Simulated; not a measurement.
## ZrNb: an electron-density study

Space group Cmmm. The cell comes from a database of computed structures, not from a measurement.

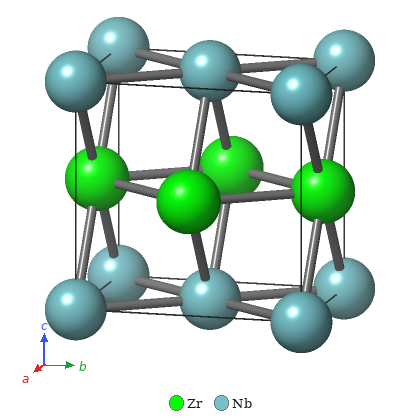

The conventional cell.

```
Zr Nb
1.0
     3.44038    0.00000    0.00000
     0.00000    4.87911    0.00000
     0.00000    0.00000    4.86949
Zr Nb
2 2
Cartesian
  0.0000 2.4396 2.4347
  1.7202 0.0000 2.4347
  0.0000 0.0000 0.0000
  1.7202 2.4396 0.0000
```

Theory: DFT PBE, scalar-relativistic, plane waves, PAW.

Core electrons are frozen (PAW), so the maps are meaningful between the atoms, not at the nuclei.

Part 1: Bonding charge

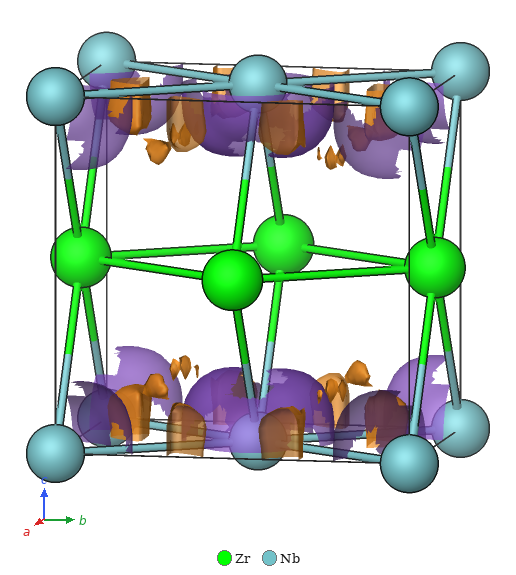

Deformation density (self-consistent density less superposed neutral spherical atoms): orange surfaces at +0.04 and purple ones at −0.04 e/Å³, in the conventional cell seen slightly off an axis (the regions close to the nuclei are left out). Cores are masked to 1.0 Å (Zr) and 1.0 Å (Nb).

Q: Where does charge go when the atoms form this crystal?

A: Nb–Zr (2.98 Å): Δρ is +0.019 e/Å³ at the midpoint.
- Zr–Zr (2.99 Å): Δρ is about zero at the midpoint.
- Nb–Nb (2.99 Å): Δρ is +0.04 e/Å³ at the midpoint.
- Over the whole cell, outside the masked cores, the largest gain, 0.04 e/Å³, lies 1.8 Å from a niobium nucleus and 2.3 Å from a zirconium one, and the largest loss lies at the edge of the masked core of Nb.
- In all about 0.28 e an atom is rearranged against the free atoms.

Part 2: One group of states

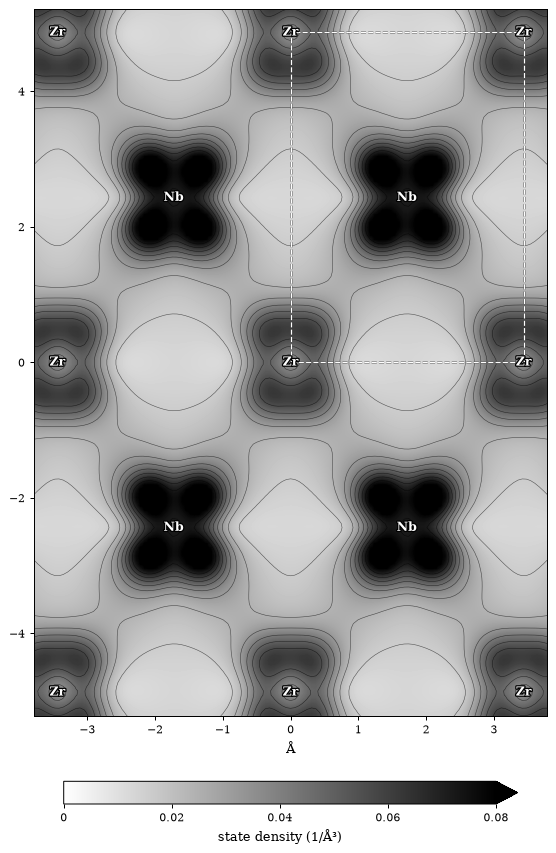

Density of the Kohn–Sham states from −0.25 to +0.25 eV about the Fermi level (the states at the Fermi level), scaled to one electron a cell: a map on the (010) plane of the conventional cell.

Q: Which atoms and orbitals make up these states?

A: Löwdin projections on the PAW files' atomic orbitals give Nb 4d (45 %) and Zr 4d (45 %).
In space (atomic cells sized by Bader volumes) the density divides as Nb about 55 % and Zr about 45 %.

Part 3: Moving an atom

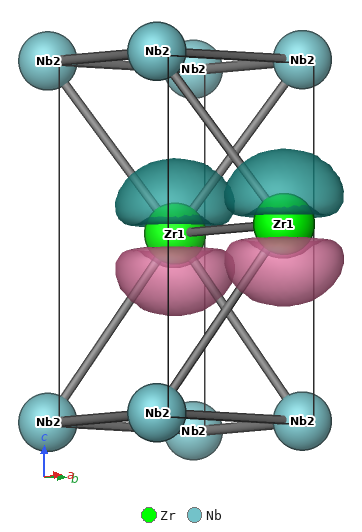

ZrNb: one atom of the 2-atom cell (and its periodic copies) was moved a little. Density after less density before, teal at +0.2 and pink at −0.2 e/Å³, seen at an oblique angle; cell a = 2.99 Å, b = 2.99 Å, c = 4.87 Å, α = 90.00°, β = 90.00°, γ = 109.62°. The lobes lie largely inside the PAW sphere, where the density is a smoothed one.

Q: Find the displaced atom and its direction.

A: Zr1 moved towards the teal lobe, upwards in the picture. In the run the shift was 0.10 Å along [0 0 1] in the axes of the cell drawn.

Q: How much does the computed force on the atom change?

A: The force on it changes by 0.27 eV/Å along the move, against it: a stiffness of about 2.7 eV/Å² for this sublattice shift.

Run times: 20 s (base cell), 7.7 s (state densities) and 23 s (moved atom), on 1 thread of Arm Neoverse V1, with other jobs on the host.
